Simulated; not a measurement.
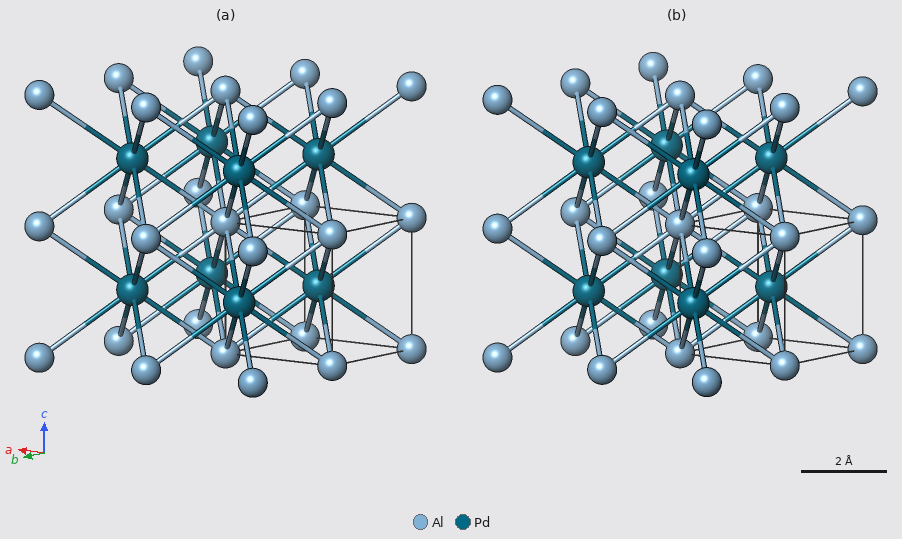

The structure of crystalline AlPd (a generated structure, set up in Pm-3m) before (left) and after (right) a relaxation, at one scale.

The picture is a ball-and-stick view of the cell of the calculation, repeated 2 × 2 × 2 with one cell outlined, seen from a free direction.

Case: In → Al on all its sites, cell and atoms relaxed.

Theory: DFT PBE, scalar-relativistic, plane waves, PAW. Set-up: plane-wave cutoff 420 eV; k-point mesh 14 × 14 × 14; occupations gaussian; smearing width 0.1 eV; no spin polarisation; cell and atoms relaxed; force threshold 0.01 eV/Å; at most 60 steps.

**Summarise the run.**

After 3 accepted moves (4 points after the start) the energy has fallen by 22.4 meV per atom. All forces vanish by symmetry, so only the cell relaxes. The pressure goes from −7.81 to −0.03 GPa. At 1 point the geometry stayed and the basis and grid were re-selected for the new cell (energy shift of 0.3 meV per atom at most each time). The atoms keep their places relative to the cell (all moves are under 0.005 Å). Cell: a = b = c 3.136 → 3.076 Å (−1.9 %). Volume −5.6 %. Some distances before and after: Al–Pd 2.716 → 2.664 Å. The space group stays Pm-3m (No. 221). The run took 8.5 s on 1 thread of Intel(R) Xeon(R) 6975P-C (Granite Rapids), on a shared host, peak memory 0.41 GiB.
